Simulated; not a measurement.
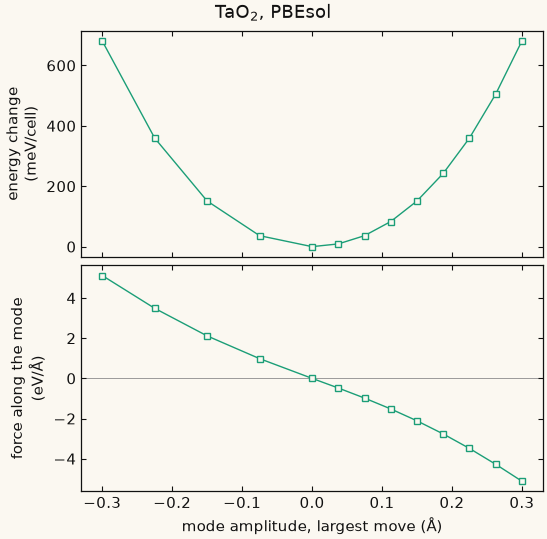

The figure shows the energy change and force along the mode against mode amplitude for TaO₂, space group P4_2/mnm (No. 136).

Starting cell:
```yaml
crystal:
  lattice:
    - [4.95094, 0.00000, 0.00000]
    - [0.00000, 4.95094, 0.00000]
    - [0.00000, 0.00000, 2.85082]
  atoms:
    - { symbol: Ta, position: [0.00000, 0.00000, 0.50000] }
    - { symbol: Ta, position: [0.50000, 0.50000, 0.00000] }
    - { symbol: O, position: [0.71344, 0.28656, 0.50000] }
    - { symbol: O, position: [0.28656, 0.71344, 0.50000] }
    - { symbol: O, position: [0.21344, 0.21344, 0.00000] }
    - { symbol: O, position: [0.78656, 0.78656, 0.00000] }
```

Displacement pattern for amplitude 1 (x, y, z for each atom, in the order of the cell):
```json
{"atom": "Ta1", "x": "0.00", "y": "0.00", "z": "1.00"}
{"atom": "Ta2", "x": "0.00", "y": "0.00", "z": "-1.00"}
{"atom": "O3", "x": "0.00", "y": "0.00", "z": "-0.72"}
{"atom": "O4", "x": "0.00", "y": "0.00", "z": "-0.72"}
{"atom": "O5", "x": "0.00", "y": "0.00", "z": "0.72"}
{"atom": "O6", "x": "0.00", "y": "0.00", "z": "0.72"}
```

How it was computed, with an electronic-structure code: a normal mode of the cell frozen into a crystal at growing amplitude, by plane-wave density functional theory with PAW datasets, free energies less that of the undisturbed cell; scalar-relativistic. Level: PBEsol, no spin polarisation.

wave cutoff 420 eV; k mesh 10×10×16; occupations Gaussian; smearing width 0.15 eV; k shift (0, 0, 0) (mesh steps); start relaxed.

The points at mode amplitude −0.225, −0.075, 0.15 and 0.3 follow from computed ones by symmetry.

Does the undistorted structure sit at the bottom of the curve?

Yes: the energy rises on both sides of the starting structure, which is therefore a minimum along this path.

Read off the course of the force along the mode.

It falls from 5.1 eV/Å at mode amplitude −0.3000 Å to −5.1 eV/Å at 0.3000 Å, and changes sign near 0.000 Å.

What does the calculation give for the harmonic force constant k (E = k x²/2 near the start)?

12.7 eV/Å².

Timing: 9 of the runs behind this (PBEsol single point; inputs of 6 atoms) needed 2.8 to 6.5 s of wall time each (median 4.6 s), on 2 threads of AMD EPYC 9R45 (Zen 5). Launch command: `dft run input.yaml --threads 2 --pin off --max-ram 5120MiB --backend cpu --events-out ev --progress --plain --runs-dir out`. The hosts were shared with other jobs. The program was a development build.
